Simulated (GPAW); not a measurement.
# Cu2O (Cuprite) (Pn-3m) in GPAW: further runs

Aim: see how the results for Cu2O (Cuprite) move with the level of theory and the settings. Levels: PBEsol, BLYP, PBE. Tasks: equation of state, band structure.

Program: GPAW 26.7.0. These are calculated values, not measurements. Logs are shortened: lines on timing, memory, paths and dates and some standing lists are left out, and cuts for length are marked. The log counts tension as positive stress, the text compression.

**Measured values to compare with.**

From “Phonons, Nature of Bonding and Their Relation to Anomalous Thermal Expansion Behavior of M2O (M=Au, Ag, Cu)”, 2013, arxiv:1311.4701, for a bulk crystal of Cu2O: bulk modulus 112 GPa.

From “Importance of surface oxygen vacancies for ultrafast hot carrier relaxation and transport in Cu2O”, 2021, arxiv:2103.03167, for a bulk crystal of Cu2O: band gap 2.17 eV (direct).

The runs below are set against these values where they give the same quantity.

## 1. The structure

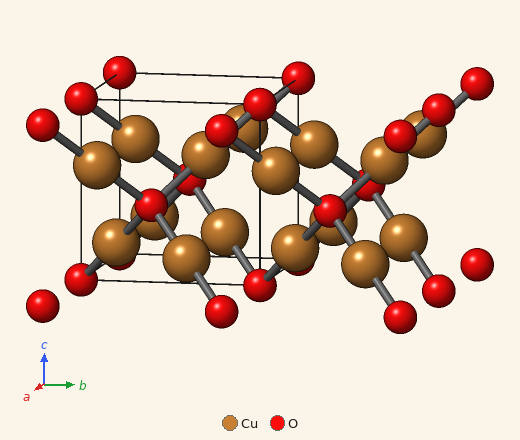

The structure, seen slightly off an axis (copper orange, oxygen red).

## 2. Equation of state, PBEsol

run.py reads:

```python
from ase.eos import EquationOfState
from ase.io import Trajectory, read
from ase.units import GPa
from gpaw import GPAW, PW, setup_paths

setup_paths.insert(0, '.')

atoms = read('Cu2O.cif')

traj = Trajectory('eos.traj', 'w')
volumes, energies = [], []
for x in [0.94, 0.96, 0.98, 1.0, 1.02, 1.04, 1.06]:
    a = atoms.copy()
    a.set_cell(atoms.cell * x**(1 / 3), scale_atoms=True)
    calc = GPAW(mode=PW(800),
                xc='PBEsol',
                kpts={'size': (5, 5, 5), 'gamma': True},
                occupations={'name': 'fermi-dirac', 'width': 0.05},
                nbands=51,
                convergence={'density': 1e-05, 'energy': 1e-05},
                maxiter=150,
                txt=f'eos-{x:.2f}.txt')
    a.calc = calc
    energies.append(a.get_potential_energy(force_consistent=True))
    volumes.append(a.get_volume())
    p = -a.get_stress()[:3].mean() / GPa
    calc.write(f'eos-{x:.2f}.gpw')
    traj.write(a)
    print(f'{x:.2f} {volumes[-1]:10.4f} A^3 {energies[-1]:14.6f} eV {p:9.3f} GPa', flush=True)

v0, e0, B = EquationOfState(volumes, energies, eos='birchmurnaghan').fit()
print(f'V0 = {v0:.4f} A^3, E0 = {e0:.6f} eV, B0 = {B / GPa:.2f} GPa')
```

Cu2O.cif reads:

```cif
data_Cu2O
_cell_length_a 4.26000000
_cell_length_b 4.26000000
_cell_length_c 4.26000000
_cell_angle_alpha 90.00000000
_cell_angle_beta 90.00000000
_cell_angle_gamma 90.00000000
_space_group_name_H-M_alt 'Pn-3m'
_space_group_name_Hall 'P 4n 2 3 -1n'
_space_group_IT_number 224
loop_
_space_group_symop_operation_xyz
'x,y,z'
'-y+1/2,x+1/2,z+1/2'
'-x,-y,z'
'y+1/2,-x+1/2,z+1/2'
'x,-y,-z'
'-y+1/2,-x+1/2,-z+1/2'
'-x,y,-z'
'y+1/2,x+1/2,-z+1/2'
'z,x,y'
'z+1/2,-y+1/2,x+1/2'
'z,-x,-y'
'z+1/2,y+1/2,-x+1/2'
'-z,x,-y'
'-z+1/2,-y+1/2,-x+1/2'
'-z,-x,y'
'-z+1/2,y+1/2,x+1/2'
'y,z,x'
'x+1/2,z+1/2,-y+1/2'
'-y,z,-x'
'-x+1/2,z+1/2,y+1/2'
'-y,-z,x'
'-x+1/2,-z+1/2,-y+1/2'
'y,-z,-x'
'x+1/2,-z+1/2,y+1/2'
'-x+1/2,-y+1/2,-z+1/2'
'y,-x,-z'
'x+1/2,y+1/2,-z+1/2'
'-y,x,-z'
'-x+1/2,y+1/2,z+1/2'
'y,x,z'
'x+1/2,-y+1/2,z+1/2'
'-y,-x,z'
'-z+1/2,-x+1/2,-y+1/2'
'-z,y,-x'
'-z+1/2,x+1/2,y+1/2'
'-z,-y,x'
'z+1/2,-x+1/2,y+1/2'
'z,y,x'
'z+1/2,x+1/2,-y+1/2'
'z,-y,-x'
'-y+1/2,-z+1/2,-x+1/2'
'-x,-z,y'
'y+1/2,-z+1/2,x+1/2'
'x,-z,-y'
'y+1/2,z+1/2,-x+1/2'
'x,z,y'
'-y+1/2,z+1/2,x+1/2'
'-x,z,-y'
loop_
_atom_site_label
_atom_site_type_symbol
_atom_site_symmetry_multiplicity
_atom_site_Wyckoff_symbol
_atom_site_fract_x
_atom_site_fract_y
_atom_site_fract_z
_atom_site_occupancy
Cu1 Cu 4 b 0.7500000000 0.2500000000 0.7500000000 1
O1 O 2 a 0.5000000000 0.5000000000 0.5000000000 1
```

Potentials or basis: PAW data sets generated in the run's folder for this functional, pw.

Launch:

```bash
$ gpaw-setup -f PBEsol Cu O
$ OMP_NUM_THREADS=1 python run.py
```

Log:

```text
__  _  _
 | _ |_)|_||  |
 |__||  | ||/\| - 26.7.0

Input parameters:
  mode=PW(ecut=800.0),
  convergence={'density': 1e-05, 'energy': 1e-05},
  kpts=MonkhorstPack(size=(5, 5, 5), gamma=True),
  maxiter=150,
  nbands=51,
  occupations=Occupations(name='fermi-dirac', width=0.05),
  xc=XC(name='PBEsol')

Diagonalizing LCAO Hamiltonian
Converting LCAO to pw mode
    .---------.
   /|         |
  / | Cu      |
 *  |         |
 |  |  O CuCu |
 |  .---------.
 | /Cu       /
 |/         /
 O---------*

Atoms  # Å, Bohr magnetons
|   | symbol |        x |        y |        z |    initial magnetic moments |
|---|--------|----------|----------|----------|-----------------------------|
| 0 |     Cu | 3.129778 | 1.043259 | 3.129778 | ( 0.0000,  0.0000,  0.0000) |
| 1 |     Cu | 1.043259 | 1.043259 | 1.043259 | ( 0.0000,  0.0000,  0.0000) |
| 2 |     Cu | 1.043259 | 3.129778 | 3.129778 | ( 0.0000,  0.0000,  0.0000) |
| 3 |     Cu | 3.129778 | 3.129778 | 1.043259 | ( 0.0000,  0.0000,  0.0000) |
| 4 |      O | 2.086518 | 2.086518 | 2.086518 | ( 0.0000,  0.0000,  0.0000) |
| 5 |      O | 0.000000 | 0.000000 | 0.000000 | ( 0.0000,  0.0000,  0.0000) |

Unit cell  # Å
| periodic |        x |        y |        z |  lengths |    angles |
|----------|----------|----------|----------|----------|-----------|
|      yes | 4.173037 | 0.000000 | 0.000000 | 4.173037 | 90.000000 |
|      yes | 0.000000 | 4.173037 | 0.000000 | 4.173037 | 90.000000 |
|      yes | 0.000000 | 0.000000 | 4.173037 | 4.173037 | 90.000000 |

Number of symmetries: 24
Symmetry operations  # r_c * U_cc + t_c -> r_c
|    | kind |            matrix            |
|----|------|------------------------------|
|  0 |  E   |  1, 0, 0,  0, 1, 0,  0, 0, 1 |
|  1 |  σ   |  1, 0, 0,  0, 0, 1,  0, 1, 0 |
|  2 |  σ   |  1, 0, 0,  0, 0,-1,  0,-1, 0 |
|  3 |  C2  |  1, 0, 0,  0,-1, 0,  0, 0,-1 |
|  4 |  σ   |  0, 1, 0,  1, 0, 0,  0, 0, 1 |
|  5 |  C3  |  0, 1, 0,  0, 0, 1,  1, 0, 0 |
|  6 |  C3  |  0, 1, 0,  0, 0,-1, -1, 0, 0 |
|  7 |  S4  |  0, 1, 0, -1, 0, 0,  0, 0,-1 |
|  8 |  C3  |  0, 0, 1,  1, 0, 0,  0, 1, 0 |
|  9 |  σ   |  0, 0, 1,  0, 1, 0,  1, 0, 0 |
| 10 |  S4  |  0, 0, 1,  0,-1, 0, -1, 0, 0 |
| 11 |  C3  |  0, 0, 1, -1, 0, 0,  0,-1, 0 |
| 12 |  C3  |  0, 0,-1,  1, 0, 0,  0,-1, 0 |
| 13 |  σ   |  0, 0,-1,  0, 1, 0, -1, 0, 0 |
| 14 |  S4  |  0, 0,-1,  0,-1, 0,  1, 0, 0 |
| 15 |  C3  |  0, 0,-1, -1, 0, 0,  0, 1, 0 |
| 16 |  S4  |  0,-1, 0,  1, 0, 0,  0, 0,-1 |
| 17 |  C3  |  0,-1, 0,  0, 0, 1, -1, 0, 0 |
| 18 |  C3  |  0,-1, 0,  0, 0,-1,  1, 0, 0 |
| 19 |  σ   |  0,-1, 0, -1, 0, 0,  0, 0, 1 |
| 20 |  C2  | -1, 0, 0,  0, 1, 0,  0, 0,-1 |
| 21 |  S4  | -1, 0, 0,  0, 0, 1,  0,-1, 0 |
| 22 |  S4  | -1, 0, 0,  0, 0,-1,  0, 1, 0 |
| 23 |  C2  | -1, 0, 0,  0,-1, 0,  0, 0, 1 |

BZ-sampling:
  Number of BZ points: 125
  Number of IBZ points: 10

  Monkhorst-Pack size: [5, 5, 5]
  Monkhorst-Pack shift: [0, 0, 0]

K-points  # in reciprocal-cell coordinates
|   |                                coordinates |     weight |
|---|--------------------------------------------|------------|
| 0 | (  0.00000000,   0.00000000,   0.00000000) | 0.00800000 |
| 1 | (  0.20000000,   0.00000000,   0.00000000) | 0.04800000 |
| 2 | (  0.20000000,   0.20000000,   0.00000000) | 0.09600000 |
| 3 | (  0.20000000,   0.20000000,   0.20000000) | 0.06400000 |
| 4 | (  0.40000000,   0.00000000,   0.00000000) | 0.04800000 |
| 5 | (  0.40000000,   0.20000000,   0.00000000) | 0.19200000 |
| 6 | (  0.40000000,   0.20000000,   0.20000000) | 0.19200000 |
| 7 | (  0.40000000,   0.40000000,   0.00000000) | 0.09600000 |
| 8 | (  0.40000000,   0.40000000,   0.20000000) | 0.19200000 |
| 9 | (  0.40000000,   0.40000000,   0.40000000) | 0.06400000 |

Plane wave coefficients: 3759
Cutoff: 800.0 eV

Spin-components: 1 (collinear spins)
Bands:           51
Projectors:      34
Spin-degeneracy: 2
Datatype:        complex128

Parallelization:
  kpt:    1
  domain: 1
  band:   1

Density:
  Valence electrons: 56.0
  Components: 1
  Grid points: [28 28 28]
  Charge: 0.0  # |e|

Potential:
  Grid points: [28 28 28]

species:
  Cu:
    name:    Copper
    Z:       29.0
    valence: 11
    core:    18
    charge:  0.0  # [|e|]
    compensation charges:
      type: gauss
      rc: 0.33  # [Å]
      lmax: 2
    cutoffs:
      filter: 2.06  # [Å]
      core: 2.43  # [Å]
    projectors
    | kind |    occ | energy [eV] | rcut [Å] |
    |------|--------|-------------|----------|
    |   4s |  1.000 |      -4.607 |    1.164 |
    |   4p |  0.000 |      -0.637 |    1.164 |
    |   3d | 10.000 |      -5.060 |    1.058 |
    |    s |        |      22.604 |    1.164 |
    |    p |        |      26.574 |    1.164 |
    |    d |        |      22.151 |    1.058 |

    Using partial waves for Cu as LCAO basis

  O:
    name:    Oxygen
    Z:       8.0
    valence: 6
    core:    2
    charge:  0.0  # [|e|]
    compensation charges:
      type: gauss
      rc: 0.21  # [Å]
      lmax: 2
    cutoffs:
      filter: 1.17  # [Å]
      core: 0.83  # [Å]
    projectors
    | kind |    occ | energy [eV] | rcut [Å] |
    |------|--------|-------------|----------|
    |   2s |  2.000 |     -23.808 |    0.688 |
    |   2p |  4.000 |      -8.972 |    0.598 |
    |    s |        |       3.404 |    0.688 |
    |    p |        |      18.239 |    0.598 |
    |    d |        |       0.000 |    0.619 |

    Using partial waves for O as LCAO basis

Reference energy: -184005.855833  # eV

eigensolver:
  PPCG
  Converge bands: occupied
  niter=2

density mixing:
  MSR1-Mixer
  Pratt-step length: 0.05
  Maximum mixing coefficient: 0.75
  Old densities: 10
  SVD Regularization: 0.005
  Good broyden scale: 1.0
  Trust region scale: 1.0
  Backstep threshold: 4.0
  History deletion threshold: 6.0
  Fourier metric: weight=20.0, sigma=0.015

occupation numbers:
  Fermi-Dirac:
    width: 0.0500  # eV

poisson solver:
  ecut: 6400.0  # eV

xc functional:
  name: PBEsol with 2 nearest neighbor stencil

convergence criteria:
- Maximum integral of absolute [dens]ity change: 1e-05 electrons / valence electron
- Maximum [total energy] change in last 3 cyles: 1e-05 eV / valence electron
- Maximum integral of absolute [eigenst]ate change: 4e-08 eV^2 / valence electron
maximum number of iterations: 150

SCF iterations
|iter     | |      energy | eigst |  dens |
|---------|-|-------------|-------|-------|
|iter:   1| |  -35.969959 | +0.47 |       |
|iter:   2| |  -33.549367 | -1.48 | -0.96 |
|iter:   3| |  -29.990992 | -1.09 | -1.06 |
|iter:   4| |  -29.910455 | -2.86 | -1.72 |
|iter:   5| |  -29.877171 | -3.64 | -1.90 |
|iter:   6| |  -29.873649 | -4.18 | -2.38 |
|iter:   7| |  -29.873640 | -5.83 | -3.18 |
|iter:   8| |  -29.873653c| -5.84 | -3.68 |
|iter:   9| |  -29.873645c| -6.40 | -4.07 |
|iter:  10| |  -29.873645c| -8.46c| -4.59 |
|iter:  11| |  -29.873645c| -7.43c| -4.75 |
|iter:  12| |  -29.873645c| -8.47c| -5.89c|

Converged in 12 steps
Energy contributions relative to reference atoms: (reference = -184005.855833)

Energy contributions:
  Kinetic:          -7.787108
  Coulomb:          -1.013591
  Zero:              0.802837
  External:          0.000000
  Xc:              -21.875764
  Entropy:          -0.000037
  Spinorbit:         0.000000
  ----------------------------
  Free energy:     -29.873663
  Extrapolated:    -29.873645

dipole moment: (-11.689253, -11.689253, -11.689253)  # |e|*Ang

Fermi level: 6.299
Eigenvalues  # (at kpt = [0.000, 0.000, 0.000])
| band index |      eig [eV] | occ [0-2] |
|------------|---------------|-----------|
|          0 |       -14.659 |     2.000 |
|        ... |               |           |
|         20 |         3.986 |     2.000 |
|         21 |         3.986 |     2.000 |
|         22 |         4.206 |     2.000 |
|         23 |         4.206 |     2.000 |
|         24 |         4.206 |     2.000 |
|         25 |         5.930 |     1.999 |
[... 8 lines left out ...]
|         34 |        15.393 |     0.000 |
|         35 |        15.393 |     0.000 |
|        ... |               |           |
|         50 |        29.897 |     0.000 |

Gap: 0.663 eV
Transition (v -> c):
  (s=0, k=0, n=27, [0.00, 0.00, 0.00]) -> (s=0, k=0, n=28, [0.00, 0.00, 0.00])
No difference between direct/indirect transitions

Stress tensor  # eV/Ang^3
|         x |         y |         z |
|-----------|-----------|-----------|
| -0.051324 |  0.000000 |  0.000000 |
|  0.000000 | -0.051324 | -0.000000 |
|  0.000000 | -0.000000 | -0.051324 |

# Writing to eos-0.94.gpw (mode='')
```

Wall time 5.6 min (1 thread of Arm Neoverse V1, shared host); peak memory 0.37 GiB.

Results:

```
Equilibrium volume                      : 12.87 Å³/atom
Bulk modulus                            : 128 GPa
Pressure derivative of the bulk modulus : 4.7
```

Energy against volume, from the lowest point:
```csv
volume (Å³/atom),energy (meV/atom)
12.112,20.06
12.369,8.42
12.627,1.95
12.885,0.00
13.142,2.17
13.400,8.08
13.658,17.12
```

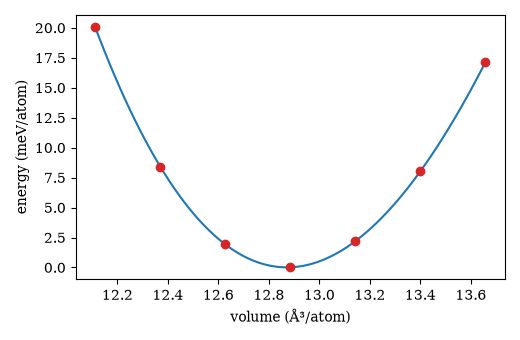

The points and the Birch-Murnaghan fit.

Caveat: the run has no spin polarisation, which matters if the crystal is magnetic.

[end of part 1 of 2]
